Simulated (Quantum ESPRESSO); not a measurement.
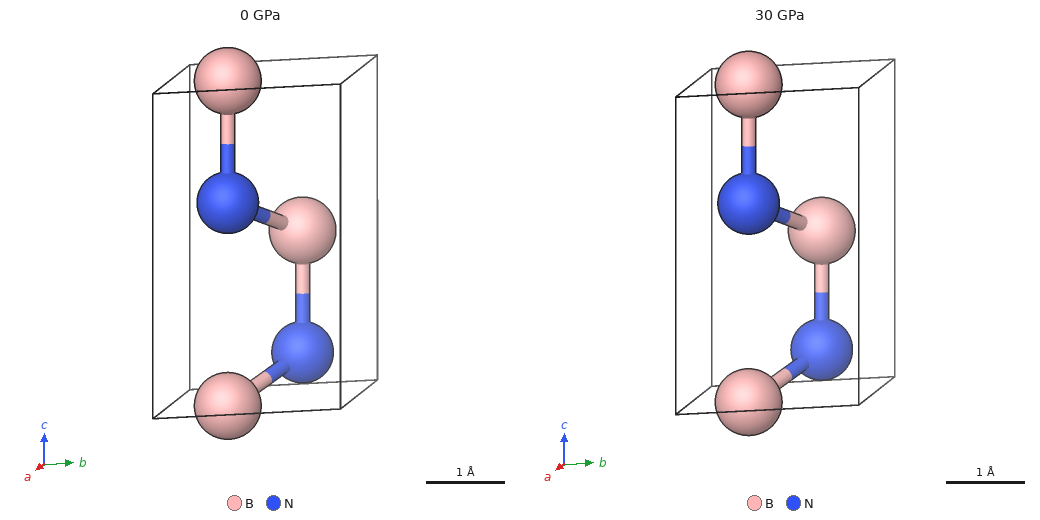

BN, wurtzite, space group P6₃mc (No. 186), relaxed (cell and atoms) under a series of hydrostatic pressures; the conventional cell is drawn at the lowest and the highest, to one scale (sticks follow a distance rule). The start was a structure listed in the Materials Project. Other forms of this composition are known.

Alike in all runs: Quantum ESPRESSO 7.5; functional PBE; potentials SSSP 1.3 efficiency PBE; cutoff 939 eV; k mesh 12 × 12 × 6 on the run's cell of 4 atoms; occupations fermi-dirac, width 0.05 eV; no spin polarisation; no spin-orbit coupling.

```tsv
pressure (GPa)	volume (Å³/atom)	a (Å)	c (Å)	gap (eV)
0.0	5.952	2.552	4.221	5.23
2.0	?	?	?	?
5.0	5.874	2.541	4.203	5.20
10.0	5.801	2.530	4.185	5.18
19.9	5.667	2.511	4.153	5.12
29.9	5.546	2.492	4.124	5.07
```

Q: What equation of state do the given rows imply, and what volume does it predict for the missing row?

A: The fit gives V0 = 5.95 Å³/atom, B0 = 372 GPa and B0′ = 3.7, which puts the volume at 2.0 GPa at 5.92 Å³/atom. The run gave volume 5.920 Å³/atom; a 2.548 Å; c 4.213 Å; gap 5.22 eV.

Q: Which axis yields most up to 30 GPa?

A: The axes shrink nearly alike: a −2.3 %, c −2.3 %, against −6.8 % in volume.

Q: How does the gap move over the whole range?

A: It narrows from 5.23 to 5.07 eV.

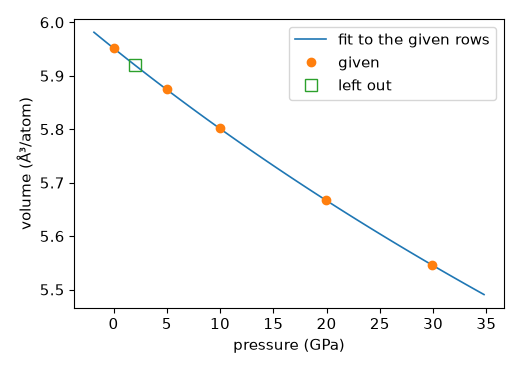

Volume against pressure, with the fit. The structure was kept in its own symmetry, so a change to another phase within this range wouldn't be seen. Gaps are the least found among the computed k-points, which can miss the band edges.

Timing: 6 timed runs behind this (PBE cell relaxation; inputs of 4 atoms) took 99 s to 2.1 min of wall time each (median 1.7 min), on one thread of Arm Neoverse V1. Launch command: `OMP_NUM_THREADS=1 pw.x -in pw.in > pw.out`. The hosts were shared, so the times are rough.
